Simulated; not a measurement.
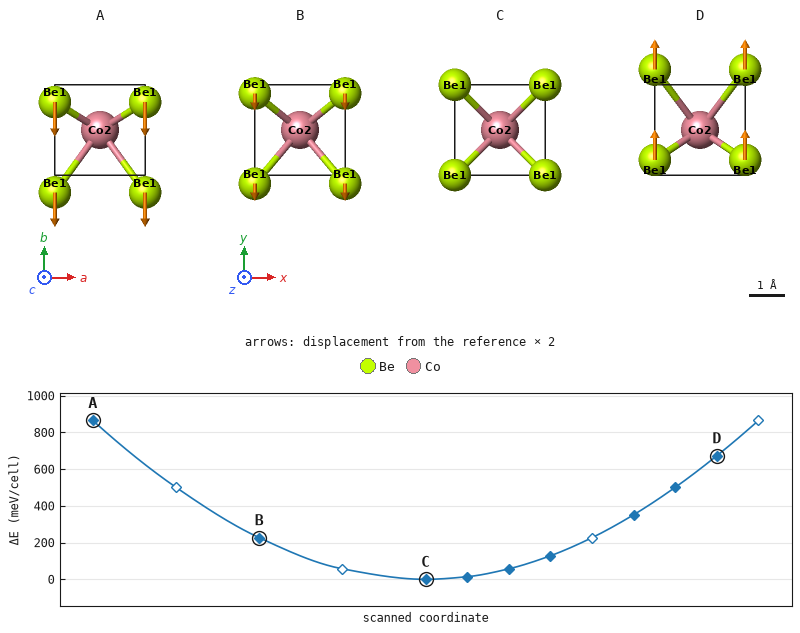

Frames of a one-coordinate scan of crystalline BeCo (Pm-3m). Hollow markers are points alike by symmetry, not computed again. Style: ball-and-stick. Shown: the cell of the calculation, along the c axis. Orange arrows: displacements from the reference.

Theory: DFT PBEsol, scalar-relativistic, plane waves, PAW. Settings: plane-wave cutoff 420 eV; k-point mesh 18 × 18 × 18; occupations gaussian; smearing width 0.15 eV; collinear spin. Energies (free energies at the smearing named) are counted from the cell as listed in its source, which wasn't relaxed.

Q: What is being scanned?

A: The whole Be sublattice is shifted rigidly, along Cartesian [0 1 0], all else fixed. In the frames the displacement is −0.50 Å (A), −0.25 Å (B), 0.00 Å (C), 0.4375 Å (D). The lowest computed point lies at the displacement 0.00 Å (0 meV/cell). The end points stand at 865 meV/cell (−0.50 Å) and 865 meV/cell (0.50 Å). The curvature at zero is about 7.3 eV/Å² per cell. The well is symmetric. At the highest point the shortest interatomic distance is 2.01 Å, against 2.26 Å in the reference. The distortion takes the space group from Pm-3m to P4mm.

Run times: 9 of the runs behind this (PBEsol single point; inputs of 2 atoms) took 13 to 60 s of wall time each (median 55 s), on one thread of Arm Neoverse V1. Launch command: `dft run input.yaml --threads 1 --pin off --max-ram 2560MiB --backend cpu --events-out ev --progress --plain --runs-dir out`. The hosts were shared with other jobs. The program was a development build.
